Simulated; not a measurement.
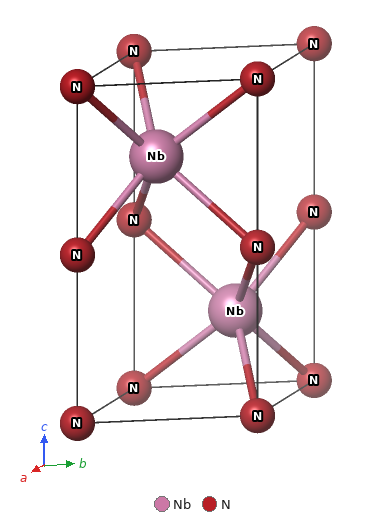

Drawn in the ball-and-stick manner and seen slightly off an axis. Atoms at the boundary of the conventional unit cell (the box) are drawn once for each face, edge or corner they touch.

Contacts drawn as bonds: N–Nb up to 2.67 Å, Nb–Nb up to 3.02 Å (cut-off distances).

Q: Find the formula by counting the atoms in the cell.

A: NbN. The cell holds 2 Nb, 2 N, counting shared atoms by their share.

Q: Identify the Bravais lattice.

A: Primitive hexagonal.

Q: Is the bonded network molecular, chain-like, layered or three-dimensional?

A: The bonds build a three-dimensional framework.

It derives from a structure as deposited in the Crystallography Open Database. The cell was then strained or its atoms displaced on purpose. It was relaxed at fixed volume with DFT PBE, scalar-relativistic, plane waves, PAW.

At this level of theory the cell isn't at rest (compressed, at 53 GPa), so its distances can differ from those at equilibrium, the more so the softer the solid.

The PBE fixed-volume relaxation behind this (4 atoms in its input) took 15 s on one thread of Arm Neoverse V2, with a peak memory of 0.4 GiB. Launch command: `dft run input.yaml --threads 1 --pin off --max-ram 2560MiB --backend cpu --events-out ev --progress --plain --runs-dir out`. The host was shared, and the program was a development build.
